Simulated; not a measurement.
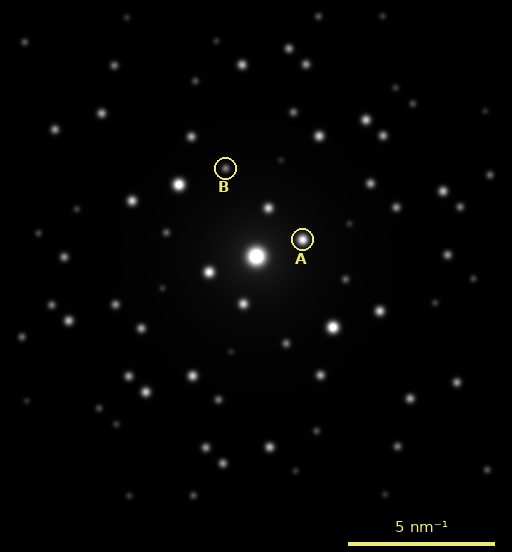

Simulated selected-area electron diffraction pattern (300 kV, kinematic approximation, thin crystal, B = 0.8 Å² for all atoms). Two individuals of a reflection twin are superposed (a geometric construction: whether this twin forms is not tested; the second individual is smaller and so fainter). Crystal: ZrS2, space group P-3m1 (No. 164), a = 3.63 Å, c = 5.87 Å (hexagonal axes), zone axis [100]. Structure: the end point of a relaxation with DFT, PAW plane waves, pbesol.

In the first individual spot A is 0 0 -1 and spot B is 0 1 0.

Find the twin plane.

(011). The spot positions of the combined pattern are mirror-symmetric about the row through 0 1 1 (d = 2.769 Å), which both individuals share, while a single individual has only symmetry 2 without that mirror line. Friedel's law adds the mirror line at right angles, so a twin on (02-7) would give the same picture; the more widely spaced plane was used.

Which other reflections coincide?

Within the frame only the reflections of the common row coincide.

The run behind this (3 atoms in its input) needed 21 s on 2 threads of Arm Neoverse V1, with a peak memory of 0.38 GiB. Launch command: `dft run input.yaml --threads 2 --pin off --max-ram 3584MiB --backend cpu --events-out ev --progress --plain --runs-dir out`. The host was shared with other jobs. The program was a development build.
